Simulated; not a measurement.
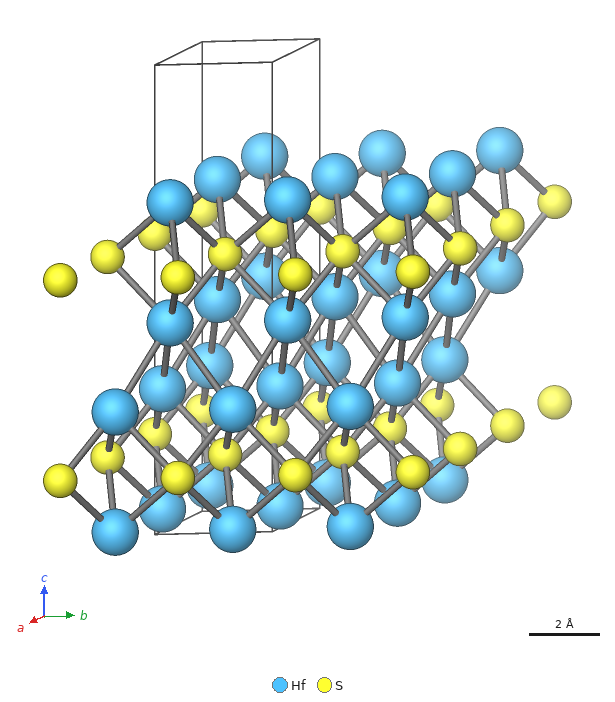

**Figure 1.** The input geometry (ball-and-stick view of the cell of the calculation, set on other vectors, repeated 3 × 3 × 1, seen slightly off an axis). An atom can appear more than once, as a periodic image. Near neighbours in the periodic cell (some may lie outside the picture): Hf has 3 S at 2.63 Å; Hf has 3 Hf at 3.06 Å and 3 S at 2.63 Å; S has 6 Hf at 2.63 Å.

**Run report: Hf₂S, single-point calculation**

- system: Hf₂S (P-3m1, 6 atoms in the cell)
- method: DFT r2SCAN, scalar-relativistic, plane waves, PAW, no spin polarisation

The structure derives from a Materials Project entry. It belongs to a series of runs on one base structure; here: the crystal opened by +2.00 A across the cut. Figures and captions count atoms from 1; the log counts them from 0 in places.

### Output
```
Engine: dft, x86_64-unknown-linux-gnu
Pseudopotentials: kind: paw
Pseudopotential: Hf, paw, valence charge 26, recommended cutoff 500 eV (meta_gga), Hf.paw
Pseudopotential: S, paw, valence charge 6, recommended cutoff 500 eV (meta_gga), S.paw
Functional definition: r2SCAN
  parameter k0 = 0.174
  parameter k1 = 0.065
  parameter a1 = 4.9479
  exchange = r2scan_x(k0 = k0, k1 = k1, a1 = a1)
  correlation = r2scan_c
Crystal: 6 atoms, lattice volume = 136.066 Å³
Basis set: ecut = 500 eV, 3447 PW (Γ), exchange–correlation on 100×100×432 points (64 copies of the dense FFT grid, shifted against one another)
Bands: 70, of which v1, the nominal top of the filled ones, is band 58 counted from 1 (57 counted from 0)
Symmetry: 12 space group operations
Space group: P-3m1 (ITA 164), of the structure as read, at distance tolerance 5.1e-5 Å
k-points: 111 of 1024
Non-local potential: Hf, projectors of the file, l = 0: 3, l = 1: 2, l = 2: 2, l = 3: 3
Non-local potential: S, projectors of the file, l = 0: 2, l = 1: 2, l = 2: 2
PAW form: soft (Blöchl's): semilocal exchange-correlation on the pseudo side does not see the compensation charge
PAW frozen core: Hf, regenerated for the run's functional (the file was generated under x = pbe(κ = 0.804, μ = 0.2195149727645171), c = pbe(β = 0.06672455060314922))
PAW frozen core: S, regenerated for the run's functional (the file was generated under x = pbe(κ = 0.804, μ = 0.2195149727645171), c = pbe(β = 0.06672455060314922))
PAW one-centre angular grid: Hf, 974 points (default); XC on 160 Gauss nodes
PAW one-centre angular grid: S, 302 points (default); XC on 160 Gauss nodes
Initial density: superposition of atomic densities (neutral atoms: chi_scale 0, normalization atom), corrected by the library's trained network
Initial wavefunctions: pseudopotential atomic-orbital guess
Functional: x = r2scan, c = r2scan; τ floored in thin density (d = 2e-4 eV/Å³)
SCF iter   1: F=—  HF=-64748.338548 eV  |F-HF|=—  |Δ(HF+E_count)|=         —  Δρ=9.28e-3  dr2=1.00e0  dr2_τ=1.25e-1  ethr=1.77e-3  ⟨swp⟩=5.0  Hψ=25136  notcnv=0
preconditioner: auto → LDOS  [metal: Δε(μ)=0.004 eV  Ē_g=17.849 eV  σ=0.150 eV  W_gap=0.01  n_scr=52 (ndim 8)  ℏωp=33.1 eV  f_vac=0.072  D(μ)=3.96/eV (n_scr^D=28)  β→1.0]
SCF iter   2: F=—  HF=-64748.539327 eV  |F-HF|=—  |Δ(HF+E_count)|=   2.01e-1  Δρ=9.40e-3  dr2=2.02e-1  dr2_τ=2.44e-2  ethr=8.62e-4  ⟨swp⟩=2.0  Hψ=16336  notcnv=0  defer=426
SCF iter   3: F=—  HF=-64748.388935 eV  |F-HF|=—  |Δ(HF+E_count)|=   1.50e-1  Δρ=2.36e-3  dr2=1.75e-2  dr2_τ=6.11e-4  ethr=1.74e-4  ⟨swp⟩=2.0  Hψ=14404  notcnv=0  defer=426
SCF iter   4: F=—  HF=-64748.385710 eV  |F-HF|=—  |Δ(HF+E_count)|=   3.23e-3  Δρ=7.61e-4  dr2=7.91e-4  dr2_τ=4.75e-5  ethr=1.51e-5  ⟨swp⟩=2.0  Hψ=11788  notcnv=0  defer=426
SCF iter   5: F=—  HF=-64748.386115 eV  |F-HF|=—  |Δ(HF+E_count)|=   4.06e-4  Δρ=2.60e-4  dr2=1.28e-4  dr2_τ=1.34e-5  ethr=6.82e-7  ⟨swp⟩=2.0  Hψ=13646  notcnv=0  defer=426
SCF iter   6: F=—  HF=-64748.386106 eV  |F-HF|=—  |Δ(HF+E_count)|=   9.23e-6  Δρ=7.69e-5  dr2=9.49e-6  dr2_τ=5.98e-7  ethr=1.11e-7  ⟨swp⟩=2.0  Hψ=12510  notcnv=0  defer=426
SCF iter   7: F=—  HF=-64748.386259 eV  |F-HF|=—  |Δ(HF+E_count)|=   1.53e-4  Δρ=4.92e-5  dr2=9.64e-6  dr2_τ=5.99e-7  ethr=8.18e-9  ⟨swp⟩=2.0  Hψ=14229  notcnv=0  defer=426
SCF iter   8: F=—  HF=-64748.386256 eV  |F-HF|=—  |Δ(HF+E_count)|=   2.99e-6  Δρ=1.65e-5  dr2=4.12e-7  dr2_τ=6.22e-8  ethr=8.18e-9  ⟨swp⟩=2.0  Hψ=13789  notcnv=0  defer=426
SCF iter   9: F=—  HF=-64748.386256 eV  |F-HF|=—  |Δ(HF+E_count)|=   4.61e-8  Δρ=6.18e-6  dr2=1.17e-7  dr2_τ=4.02e-9  ethr=8.62e-11  ⟨swp⟩=14.8  Hψ=65409  notcnv=0
SCF iter  10: F=-64748.386256 eV  HF=-64748.386256 eV  |F-HF|=1.95e-8  |Δ(HF+E_count)|=   1.12e-8  Δρ=2.95e-6  dr2=2.39e-8  dr2_τ=1.83e-9  ethr=8.62e-11  ⟨swp⟩=8.0  Hψ=51704  notcnv=0
SCF 1 converged in 10 iterations: F = -64748.386256 eV  dr2 = 2.39e-8
  greatest PAW one-centre occupation: 0.998 electrons in one spin orbital (limit 2), on the Hf atom at site 3 (counted from 0), in its partial waves of l = 3
```

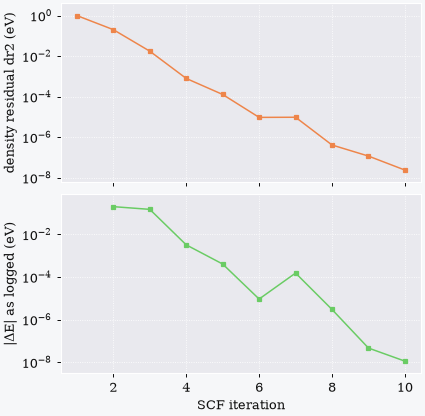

**Figure 2.** Convergence of the self-consistent field: density residual dr2 and size of the energy change against the SCF iteration. The residual falls almost steadily, with no more than small rises.

```
SCF converged after 10 iterations
Free energy (F): -64748.386256 eV
Harris-Foulkes:  -64748.386256 eV  (|F-HF|=1.95e-8)
Internal energy: -64748.347337 eV  (E = F + TS)
E sigma→0 (E₀):  -64748.366796 eV
Entropy (-TS):   -0.038919 eV (-6.487 meV/atom)
Fermi energy:    15.212778 eV
--- Per-component energies (eV) ---
  E_band       = -388.558423
  E_kinetic    = 1902.414371
  E_local      = -28313.126582  (includes V_loc(G=0)·N_el)
  E_nonlocal   = -4941.691842
  E_hartree    = 13284.496899
  E_xc         = -1313.740406
  E_vxc        = -1357.294282  (∫ρ·V_xc dr)
  E_paw        = -29022.191873  (= ΣΔE_a)
  E_vpaw       = 5686.078858  (= ΣTr[D̂ρ^β])
  E_aug_tail   = -0.000002  (compensation charges beyond the density's cutoff)
  E_vtau       = 66.079646  (kinetic-family band-sum trace: ∫τ·v_τ [+ j·A + Jᵃ·Aᵃ] dr)
  E_ewald      = -16345.574455
  E_core_change = 1.066554  (= ΣΔE_core)
  E_smearing   = -0.038919  (= −TS)
  E_closure    = 0.000000  (closes the sum)
  Σ components = -64748.386256   (vs F -64748.386256, Δ=0.00e0)
--- Forces (eV/Å), atoms counted from 1 ---
  atom   1  Hf     0.00000000    -0.00000000     0.52878818
  atom   2  Hf     0.00000000    -0.00000000    -0.12440187
  atom   3  Hf     0.00000000     0.00000000     0.12440187
  atom   4  Hf    -0.00000000     0.00000000    -0.52878818
  atom   5  S      0.00000000    -0.00000000     0.20836983
  atom   6  S      0.00000000     0.00000000    -0.20836983
  max |Σ_I F_I| component: 4.63e-18 eV/Å
--- Stress (GPa, compression-positive) ---
       -5.864644      -0.000000      -0.000000
       -0.000000      -5.864644       0.000000
       -0.000000       0.000000      -5.392816
  P = ⅓ Tr σ = -5.7074 GPa (-57.074 kbar)
--- Band table (eV; the first three rows and the last of 111) ---
  k-point 0: bands = ["-49.4037", "-49.4037", "-48.8437", "-48.7941", "-17.5949", "-17.5874", "-17.1655", "-17.1192", "-17.1192", "-17.1191", "-17.1191", "-16.6989", "-16.6913", "-16.6913", "-16.5890", "-16.5890", "-0.9478", "-0.8867", "2.1265", "2.1268", "2.1480", "2.1480", "2.1483", "2.1483", "2.1607", "2.1607", "2.1608", "2.1608", "2.2026", "2.2030", "2.2528", "2.2528", "2.7235", "2.7295", "2.7295", "2.7391", "2.7391", "2.7468", "2.7621", "2.7646", "2.7728", "2.7728", "2.7745", "2.7745", "2.8085", "2.8124", "7.2007", "7.7498", "10.7655", "11.5584", "11.5584", "11.6510", "11.6510", "11.9347", "13.2010", "14.4611", "14.9959", "15.8411", "15.8411", "15.8598", "15.8598", "16.4934", "16.4934", "16.9162", "17.0501", "17.0501", "17.0687", "18.1214", "18.1214", "18.5675"]
  k-point 1: bands = ["-49.4037", "-49.4037", "-48.8437", "-48.7941", "-17.5938", "-17.5885", "-17.1655", "-17.1192", "-17.1192", "-17.1191", "-17.1191", "-16.6989", "-16.6913", "-16.6913", "-16.5890", "-16.5890", "-0.9469", "-0.8876", "2.1264", "2.1270", "2.1480", "2.1480", "2.1483", "2.1483", "2.1607", "2.1607", "2.1608", "2.1608", "2.2027", "2.2029", "2.2528", "2.2528", "2.7235", "2.7295", "2.7295", "2.7391", "2.7391", "2.7468", "2.7621", "2.7646", "2.7728", "2.7728", "2.7745", "2.7745", "2.8085", "2.8124", "7.2185", "7.7213", "10.8623", "11.5590", "11.5590", "11.6505", "11.6505", "11.7756", "13.3362", "14.2445", "15.2634", "15.8395", "15.8395", "15.8582", "15.8582", "16.4762", "16.5043", "16.5043", "17.0458", "17.0458", "17.5300", "18.1181", "18.1181", "18.5414"]
  k-point 2: bands = ["-49.4037", "-49.4037", "-48.8437", "-48.7941", "-17.5913", "-17.5910", "-17.1654", "-17.1192", "-17.1192", "-17.1191", "-17.1191", "-16.6989", "-16.6913", "-16.6913", "-16.5890", "-16.5890", "-0.9460", "-0.8885", "2.1264", "2.1270", "2.1480", "2.1480", "2.1483", "2.1483", "2.1607", "2.1607", "2.1608", "2.1608", "2.2027", "2.2029", "2.2528", "2.2528", "2.7235", "2.7295", "2.7295", "2.7391", "2.7391", "2.7468", "2.7622", "2.7646", "2.7728", "2.7728", "2.7745", "2.7745", "2.8085", "2.8124", "7.2384", "7.6910", "10.9947", "11.5595", "11.5595", "11.5920", "11.6499", "11.6499", "13.4928", "14.0537", "15.5431", "15.8379", "15.8379", "15.8566", "15.8566", "16.1646", "16.5154", "16.5154", "17.0411", "17.0411", "17.8521", "18.1152", "18.1152", "18.5172"]
  k-point 110: bands = ["-49.3835", "-49.3835", "-48.8002", "-48.7964", "-17.5230", "-17.5229", "-17.3823", "-17.3820", "-17.3361", "-17.3360", "-17.0482", "-17.0344", "-16.9844", "-16.7937", "-16.7125", "-16.6985", "0.3097", "0.3147", "2.1351", "2.1351", "2.1435", "2.1435", "2.1457", "2.1462", "2.1692", "2.1693", "2.1894", "2.1894", "2.2112", "2.2112", "2.2382", "2.2382", "2.7389", "2.7392", "2.7453", "2.7522", "2.7565", "2.7594", "2.7620", "2.7641", "2.7641", "2.7742", "2.7751", "2.7955", "2.7956", "2.8015", "8.3354", "8.3740", "8.7571", "8.8313", "9.2646", "9.3138", "13.3639", "13.9641", "14.0718", "14.9022", "14.9482", "14.9562", "15.5204", "15.5632", "15.7326", "17.3561", "17.8125", "17.8245", "18.2808", "18.4996", "18.7369", "19.3905", "19.4110", "19.5908"]
```

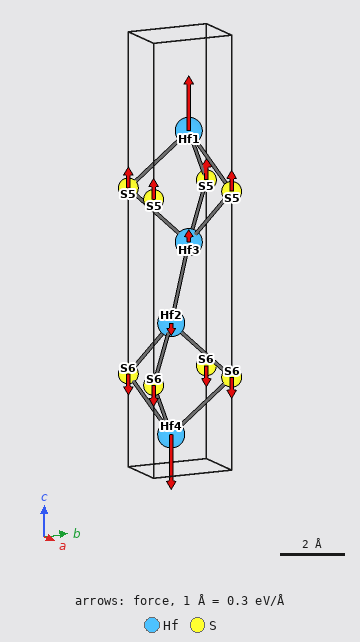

**Figure 3.** Forces on the atoms as red arrows (ball-and-stick view of the cell of the calculation, set on other vectors, seen slightly off an axis; atoms are numbered from 1 in the order of the input). The largest act on Hf1, Hf4 (0.53 eV/Å); S5, S6 (0.21 eV/Å). The geometry is not a stationary point of this energy.

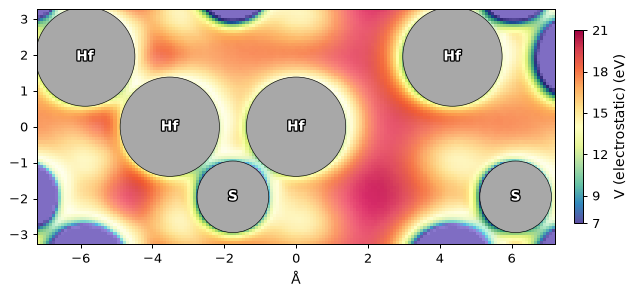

**Figure 4.** Electrostatic potential (local pseudopotential plus Hartree) felt by an electron on the (110) plane of the conventional cell. Grey discs, where drawn, cover atomic cores. The section cuts through Hf and S sites. Outside the cores the potential energy rises away from the atoms and is highest about 2.9 Å from the nearest atoms; outside the discs it spans about 12 eV, and its zero is arbitrary. The fields are those of the smooth PAW valence density.

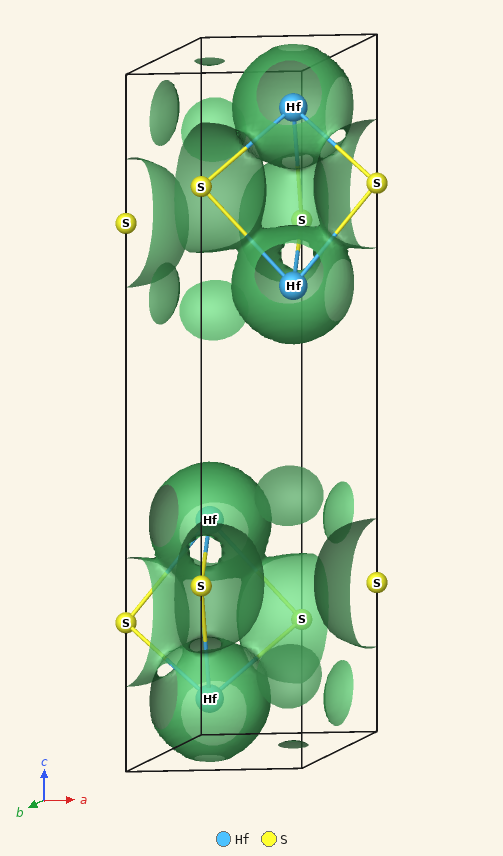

**Figure 5.** Isosurface of the valence pseudo-density at 0.3 e/Å³ (green), seen at an oblique angle. Sticks mark near contacts. The outline is the cell set on symmetry axes. At this value the density is joined into sheets; it holds about 90 % of the electrons treated as valence (semicore included). It is pinched off along the Hf–Hf (3.06 Å) contacts. On the grid the lowest density along these lines, outside the cores, is 0.34 e/Å³ (Hf–S, 2.63 Å) and 0.21 e/Å³ (Hf–Hf, 3.06 Å).

The run was set up as follows.

### Input file
```yaml
crystal:
  lattice:
    - [-3.3814293755, 0.0, 0.0]
    - [-1.6907146878, -2.9284037403, 0.0]
    - [0.0, 0.0, 13.7409506909]
  atoms:
    - { symbol: Hf, position: [0.6666666667, 0.6666666667, 0.768774968] }
    - { symbol: Hf, position: [0.3333333333, 0.3333333333, 0.3415501363] }
    - { symbol: Hf, position: [0.6666666667, 0.6666666667, 0.5128995269] }
    - { symbol: Hf, position: [0.3333333333, 0.3333333333, 0.0856746953] }
    - { symbol: S, position: [1.0, 1.0, 0.6408372475] }
    - { symbol: S, position: [0.0, 0.0, 0.2136124158] }
basis:
  ecutwfc: 500
kpoints:
  mp_grid: { grid: [16, 16, 4] }
hamiltonian:
  xc: r2scan
scf:
  occupations: { method: gaussian, width: 0.15 }
output:
  forces: true
  stress: true
  eigenvalues: true
  write_density: true
  write_potential: true
  elf: true
  volumetric_format: npy
```

Command:
```bash
dft run input.yaml --threads 2 --pin off --max-ram 5120MiB --backend cpu --events-out ev --progress --plain --runs-dir out
```

### Summary

```tsv
quantity	value
outcome	converged
space group (tolerance 0.01 Å)	P-3m1 (164)
electrons treated	116
free energy	−64748.3863 eV
Fermi energy	15.213 eV
gap on the k-point mesh	none (metallic)
pressure	−5.71 GPa
largest force (length of the vector)	0.529 eV/Å
hardware	2 threads of Oxide Virtual Turin-like (Zen 5), 32 GiB of memory available, shared host
wall time	68 s (CPU time 2.2 min)
peak memory	1.3 GiB
```

### Notes

Spin–orbit coupling is left out, which matters for Hf. The cell is under a tension of 5.7 GPa at this level, so it is not at its volume of zero pressure.
